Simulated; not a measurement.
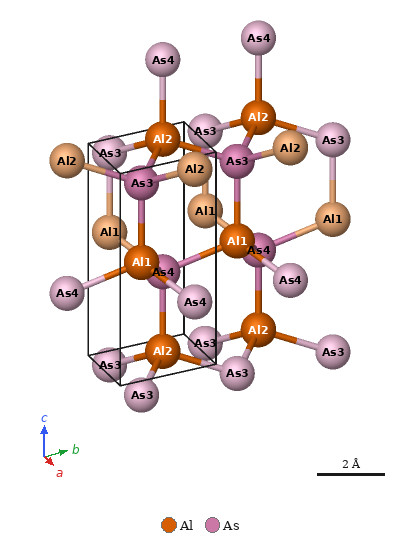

*The structure (ball-and-stick view of the cell of the calculation, repeated 1 × 2 × 1, seen slightly off an axis; neighbours outside the cell are drawn fainter; atoms are numbered from 1 in the order of the input).*

Single-point calculation of AlAs

The run: single-point calculation of AlAs (P6₃mc, 4 atoms in the cell). Method and program: DFT, PBEsol, paw_fr, spin-orbit coupling.

The structure was made by swapping elements on the sites of another compound; it need not be a known phase. Figures and captions count atoms from 1; the log counts them from 0 in places.

The program's output:
```
Engine: dft, aarch64-unknown-linux-gnu
Pseudopotentials: kind: paw_fr
Pseudopotential: Al, paw_fr, valence charge 3, recommended cutoff 420 eV (normal), Al.paw#standard-fr
Pseudopotential: As, paw_fr, valence charge 15, recommended cutoff 420 eV (normal), As.paw#standard-fr
Functional definition: PBEsol
  exchange = pbesol_x
  correlation = pbesol_c
non-collinear run that drives no moment, with spin-orbit: no starting moment large enough to seed its density (crystal.atoms[].spin), no starting occupations that ask for one, no magnetisation constraint and no magnetic field, so the semilocal B_xc is pinned to zero
Crystal: 4 atoms, lattice volume = 91.315 Å³
Basis set: ecut = 420 eV, 1785 PW (Γ), exchange–correlation on 54×54×90 points (8 copies of the dense FFT grid, shifted against one another)
Bands: 44, of which v1, the nominal top of the filled ones, is band 36 counted from 1 (35 counted from 0)
Symmetry: 12 space group operations + 12 with time reversal
Magnetic group: BNS 186.204 (UNI 1434), of the structure as read, at distance tolerance 4.5e-5 Å
k-points: 57 of 576 (time reversal used)
Projection manifold: j_resolved (fully-relativistic pseudo-atomic orbitals)
Non-local potential: Al, projectors of the file, l = 0: 2, l = 1: 4, l = 2: 2
Non-local potential: As, projectors of the file, l = 0: 2, l = 1: 4, l = 2: 6, l = 3: 2
PAW form: soft (Blöchl's): semilocal exchange-correlation on the pseudo side does not see the compensation charge
PAW frozen core: Al, regenerated for the run's functional, and the local potential with it (the file was generated under x = pbe(κ = 0.804, μ = 0.2195149727645171), c = pbe(β = 0.06672455060314922))
PAW frozen core: As, regenerated for the run's functional, and the local potential with it (the file was generated under x = pbe(κ = 0.804, μ = 0.2195149727645171), c = pbe(β = 0.06672455060314922))
PAW one-centre angular grid: Al, 110 points (default); XC on 64 Gauss nodes
PAW one-centre angular grid: As, 590 points (default); XC on 64 Gauss nodes
Initial density: superposition of atomic densities (chi_scale 0.1, normalization cell, long waves kept (reshape's long-wave potential 0.00 eV rms))
Initial wavefunctions: pseudopotential atomic-orbital guess
Functional: x = pbesol(κ = 0.804, μ = 0.12345679012345678), c = pbesol(β = 0.046)
SCF iter   1: F=—  HF=-10677.463934 eV  |F-HF|=—  |Δ(HF+E_count)|=         —  Δρ=3.61e-2  dr2=1.34e0  dr2_m=0.00e0 (ungated)  ethr=3.10e-3  |M|=0.00e0 ∫|m|=0.00e0 μB  |m|>n=0.0e0 m-floor=0.0e0 τ_xc=0.0e0  β_m=0.30  ⟨swp⟩=7.5  Hψ=12166  notcnv=0
preconditioner: auto → Resta (q_TF=auto, 2.336 Å⁻¹)  ε∞=4.3  [insulator: Δε(μ)=1.908 eV  Ē_g=8.570 eV  σ=0.020 eV  W_gap=1.00  n_scr=22 (ndim 8)  ℏωp=15.5 eV  f_vac=0.000  D(μ)=0.00/eV (n_scr^D=0)  ε∞_Penn≈4.3]
spin=Noncollinear: Resta preconditioning applied to the charge; magnetization (m_x, m_y, m_z) channels mix plain (no charge-response kernel on spin).
SCF iter   2: F=—  HF=-10677.304989 eV  |F-HF|=—  |Δ(HF+E_count)|=   1.59e-1  Δρ=2.71e-2  dr2=7.31e-1  dr2_m=0.00e0 (ungated)  ethr=3.10e-3  |M|=0.00e0 ∫|m|=0.00e0 μB  |m|>n=0.0e0 m-floor=0.0e0 τ_xc=0.0e0  β_m=0.65  ⟨swp⟩=1.0  Hψ=2964  notcnv=0  defer=8
SCF iter   3: F=—  HF=-10677.114228 eV  |F-HF|=—  |Δ(HF+E_count)|=   1.91e-1  Δρ=3.05e-3  dr2=8.72e-3  dr2_m=0.00e0 (ungated)  ethr=2.03e-3  |M|=0.00e0 ∫|m|=0.00e0 μB  |m|>n=0.0e0 m-floor=0.0e0 τ_xc=0.0e0  β_m=0.61  ⟨swp⟩=2.0  Hψ=3278  notcnv=0  defer=23
SCF iter   4: F=—  HF=-10677.112198 eV  |F-HF|=—  |Δ(HF+E_count)|=   2.03e-3  Δρ=1.73e-3  dr2=2.88e-3  dr2_m=0.00e0 (ungated)  ethr=2.42e-5  |M|=0.00e0 ∫|m|=0.00e0 μB  |m|>n=0.0e0 m-floor=0.0e0 τ_xc=0.0e0  β_m=0.78  ⟨swp⟩=2.4  Hψ=4722  notcnv=0  defer=194
SCF iter   5: F=—  HF=-10677.113716 eV  |F-HF|=—  |Δ(HF+E_count)|=   1.52e-3  Δρ=3.86e-4  dr2=2.35e-4  dr2_m=0.00e0 (ungated)  ethr=7.99e-6  |M|=0.00e0 ∫|m|=0.00e0 μB  |m|>n=0.0e0 m-floor=0.0e0 τ_xc=0.0e0  β_m=0.89  ⟨swp⟩=2.0  Hψ=3232  notcnv=0  defer=194
SCF iter   6: F=—  HF=-10677.113956 eV  |F-HF|=—  |Δ(HF+E_count)|=   2.39e-4  Δρ=9.39e-5  dr2=1.16e-5  dr2_m=0.00e0 (ungated)  ethr=6.53e-7  |M|=0.00e0 ∫|m|=0.00e0 μB  |m|>n=0.0e0 m-floor=0.0e0 τ_xc=0.0e0  β_m=0.94  ⟨swp⟩=2.0  Hψ=3140  notcnv=0  defer=194
SCF iter   7: F=—  HF=-10677.113977 eV  |F-HF|=—  |Δ(HF+E_count)|=   2.13e-5  Δρ=1.34e-5  dr2=1.86e-7  dr2_m=0.00e0 (ungated)  ethr=3.22e-8  |M|=0.00e0 ∫|m|=0.00e0 μB  |m|>n=0.0e0 m-floor=0.0e0 τ_xc=0.0e0  β_m=0.97  ⟨swp⟩=2.0  Hψ=3406  notcnv=0  defer=194
SCF iter   8: F=-10677.113977 eV  HF=-10677.113977 eV  |F-HF|=8.42e-9  |Δ(HF+E_count)|=   2.86e-7  Δρ=2.90e-6  dr2=1.03e-8  dr2_m=0.00e0 (ungated)  ethr=2.78e-10  |M|=0.00e0 ∫|m|=0.00e0 μB  |m|>n=0.0e0 m-floor=0.0e0 τ_xc=0.0e0  ⟨swp⟩=10.4  Hψ=10335  notcnv=0
SCF 1 converged in 8 iterations: F = -10677.113977 eV  dr2 = 1.03e-8
  greatest PAW one-centre occupation: 0.999 electrons in one spin orbital (limit 2), on the As atom at site 3 (counted from 0), in its partial waves of l = 2
SCF converged after 8 iterations
Magnetization: |M| = 0.0000 μB,  M = (+0.0000, +0.0000, +0.0000) μB
Absolute magnetization: 0.0000 μB (∫|m|)
  site 0: m = (+0.0000, +0.0000, +0.0000) μB, |m| = 0.0000 μB  (R = 1.01 Å)
  site 1: m = (+0.0000, +0.0000, +0.0000) μB, |m| = 0.0000 μB  (R = 1.01 Å)
  site 2: m = (+0.0000, +0.0000, +0.0000) μB, |m| = 0.0000 μB  (R = 1.01 Å)
  site 3: m = (+0.0000, +0.0000, +0.0000) μB, |m| = 0.0000 μB  (R = 1.01 Å)
Free energy (F): -10677.113977 eV
Harris-Foulkes:  -10677.113977 eV  (|F-HF|=8.42e-9)
Internal energy: -10677.113977 eV  (E = F + TS)
E sigma→0 (E₀):  -10677.113977 eV
Fermi energy:    7.179720 eV
--- Per-component energies (eV) ---
  E_band       = -539.257588
  E_kinetic    = 253.189632
  E_local      = -4246.287363  (includes V_loc(G=0)·N_el)
  E_nonlocal   = -1314.695833
  E_hartree    = 2266.246550
  E_xc         = -235.910490
  E_vxc        = -216.600788  (∫ρ·V_xc dr)
  E_paw        = -4497.315223  (= ΣΔE_a)
  E_vpaw       = 452.642581  (= ΣTr[D̂ρ^β])
  E_aug_tail   = 0.000011  (compensation charges beyond the density's cutoff)
  E_ewald      = -2904.319394
  E_core_change = 1.978131  (= ΣΔE_core)
  E_smearing   = -0.000000  (= −TS)
  E_closure    = 0.000000  (closes the sum)
  Σ components = -10677.113977   (vs F -10677.113977, Δ=0.00e0)
--- Forces (eV/Å), atoms counted from 1 ---
  atom   1  Al     0.00000000     0.00000000    -0.00140369
  atom   2  Al     0.00000000    -0.00000000    -0.00140369
  atom   3  As     0.00000000     0.00000000     0.00139896
  atom   4  As    -0.00000000    -0.00000000     0.00139896
  max |Σ_I F_I| component: 9.47e-6 eV/Å
--- Stress (GPa, compression-positive) ---
       -0.001357       0.000000       0.000000
        0.000000      -0.001357      -0.000000
        0.000000      -0.000000       0.056265
  P = ⅓ Tr σ = 0.0179 GPa (0.179 kbar)
--- Band table (eV; the first three rows and the last of 57) ---
  k-point 0: bands = ["-28.6293", "-28.6293", "-28.6286", "-28.6286", "-28.6271", "-28.6271", "-28.6269", "-28.6269", "-27.9054", "-27.9054", "-27.9049", "-27.9049", "-27.8990", "-27.8990", "-27.8981", "-27.8981", "-27.8980", "-27.8980", "-27.8979", "-27.8979", "-5.6598", "-5.6598", "-4.2530", "-4.2530", "0.6226", "0.6226", "5.2390", "5.2390", "5.4102", "5.4102", "6.0373", "6.0373", "6.3260", "6.3260", "6.3999", "6.3999", "8.0135", "8.0135", "8.2264", "8.2264", "10.2442", "10.2442", "10.2572", "10.2572"]
  k-point 1: bands = ["-28.6292", "-28.6292", "-28.6287", "-28.6287", "-28.6270", "-28.6270", "-28.6269", "-28.6269", "-27.9054", "-27.9054", "-27.9050", "-27.9050", "-27.8989", "-27.8989", "-27.8982", "-27.8982", "-27.8980", "-27.8980", "-27.8979", "-27.8979", "-5.5079", "-5.5079", "-4.5428", "-4.5428", "1.2493", "1.2493", "4.7151", "4.7151", "5.3558", "5.3558", "5.5303", "5.5303", "6.0307", "6.0307", "6.2231", "6.2231", "8.2197", "8.2197", "9.1794", "9.1794", "10.3800", "10.3800", "10.3961", "10.3961"]
  k-point 2: bands = ["-28.6290", "-28.6290", "-28.6290", "-28.6290", "-28.6270", "-28.6270", "-28.6270", "-28.6270", "-27.9052", "-27.9052", "-27.9052", "-27.9052", "-27.8985", "-27.8985", "-27.8985", "-27.8985", "-27.8980", "-27.8980", "-27.8980", "-27.8980", "-5.0866", "-5.0866", "-5.0866", "-5.0866", "2.7776", "2.7776", "2.7776", "2.7776", "5.6656", "5.6656", "5.6656", "5.6656", "5.8493", "5.8493", "5.8493", "5.8493", "8.7852", "8.7852", "8.7852", "8.7852", "10.8125", "10.8125", "10.8125", "10.8125"]
  k-point 56: bands = ["-28.6289", "-28.6289", "-28.6288", "-28.6288", "-28.6265", "-28.6265", "-28.6263", "-28.6263", "-27.9048", "-27.9048", "-27.9046", "-27.9046", "-27.8987", "-27.8987", "-27.8986", "-27.8986", "-27.8972", "-27.8972", "-27.8971", "-27.8971", "-3.8204", "-3.8204", "-3.8190", "-3.8190", "0.8965", "0.8965", "0.9509", "0.9509", "2.7848", "2.7848", "2.8843", "2.8843", "4.9659", "4.9659", "5.0052", "5.0052", "8.9402", "8.9402", "8.9492", "8.9492", "10.7758", "10.7758", "10.8300", "10.8300"]
```

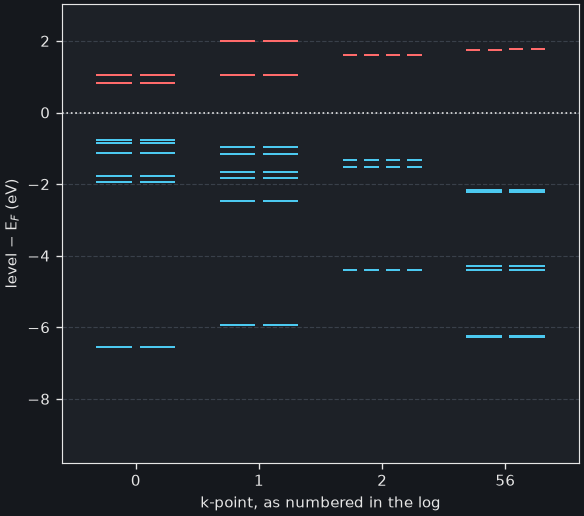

*Kohn–Sham levels near the Fermi level (dotted) at the few k-points that the log prints; levels within 0.02 eV of each other stand side by side.*

Among these points the highest filled and lowest empty levels are 1.61 eV apart; the gap on the full mesh, 1.56 eV, has an edge at a point that isn't printed.

This output came from the following input.

Input file:
```yaml
crystal:
  lattice:
    - [4.0038305076, 0.0, 0.0]
    - [-2.0019152538, 3.4674189321, 0.0]
    - [0.0, 0.0, 6.5774609628]
  atoms:
    - { symbol: Al, position: [0.6666666667, 0.3333333333, 0.5002259176] }
    - { symbol: Al, position: [0.3333333333, 0.6666666667, 1.0002259176] }
    - { symbol: As, position: [0.6666666667, 0.3333333333, 0.8747740824] }
    - { symbol: As, position: [0.3333333333, 0.6666666667, 0.3747740824] }
basis:
  ecutwfc: 420
kpoints:
  mp_grid: { grid: [12, 12, 4] }
hamiltonian:
  xc: pbesol
  pseudopotentials: { kind: paw_fr }
scf:
  occupations: { method: gaussian, width: 0.02 }
output:
  forces: true
  eigenvalues: true
  stress: true
magnetization:
  noncollinear: true
  spin_orbit: true
```

Run as:
```bash
dft run input.yaml --threads 1 --pin off --max-ram 2560MiB --backend cpu --events-out ev --progress --plain --runs-dir out
```

Results in brief:

| quantity | value |
| --- | --- |
| outcome | converged |
| space group (tolerance 0.01 Å) | P6₃mc (186) |
| electrons treated | 36 |
| free energy | −10677.1140 eV |
| Fermi energy | 7.180 eV |
| gap on the k-point mesh | 1.56 eV |
| net moment of the cell | 0.00 μB |
| integrated absolute moment | 0.00 μB |
| pressure | 0.02 GPa |
| largest force (length of the vector) | 0.001 eV/Å |
| hardware | 1 thread of Arm Neoverse V2, 240 GiB of memory available, shared host |
| wall time | 50 s |
| peak memory | 0.74 GiB |

Remarks:

Settings chosen away from the usual ones: hamiltonian.pseudopotentials set to {"kind": "paw_fr"}; magnetization set to {"noncollinear": true, "spin_orbit": true}.
